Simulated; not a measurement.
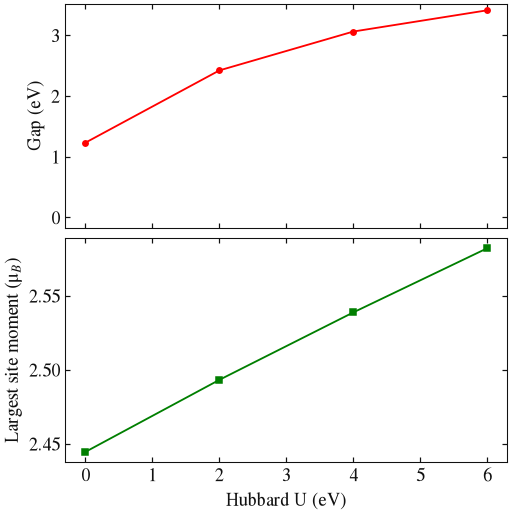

Band gap on the k mesh and largest site moment against U.

System: KCrO₂, space group R-3m, 4 atoms in the primitive cell; a = 3.044 Å, c = 17.892 Å (hexagonal axes). A Hubbard U on Cr d is varied; the state is ferromagnetic throughout. Level of theory: PBE, built-in PAW set, collinear spin, no spin-orbit coupling, 13×13×13 k mesh, 420 eV cutoff.

Q: What does U do to the gap and the moment?

A: The gap goes from 1.23 eV at U = 0 eV to 3.41 eV at U = 6 eV. For each eV of U it grows by 0.59 eV at first and by 0.18 eV at the end. The largest site moment rises from 2.44 to 2.58 μB.

| U (eV) | gap (eV) | moment (μB) |
| --- | --- | --- |
| 0 | 1.23 | 2.44 |
| 2 | 2.42 | 2.49 |
| 4 | 3.06 | 2.54 |
| 6 | 3.41 | 2.58 |

The magnetic state is the one that this start led to; another may lie lower. LDA, GGA and most meta-GGA functionals understate gaps. The size of a U depends on the program's projectors, so values don't carry over to other programs.

Run times: 4 timed runs behind this (inputs of 4 atoms) took 22 to 42 s of wall time each, on 2 threads of Arm Neoverse V1. Launch command: `dft run input.yaml --threads 2 --pin off --max-ram 6144MiB --backend cpu --events-out ev --progress --plain --runs-dir out`. The hosts were shared, so the times are rough. The program was a development build.
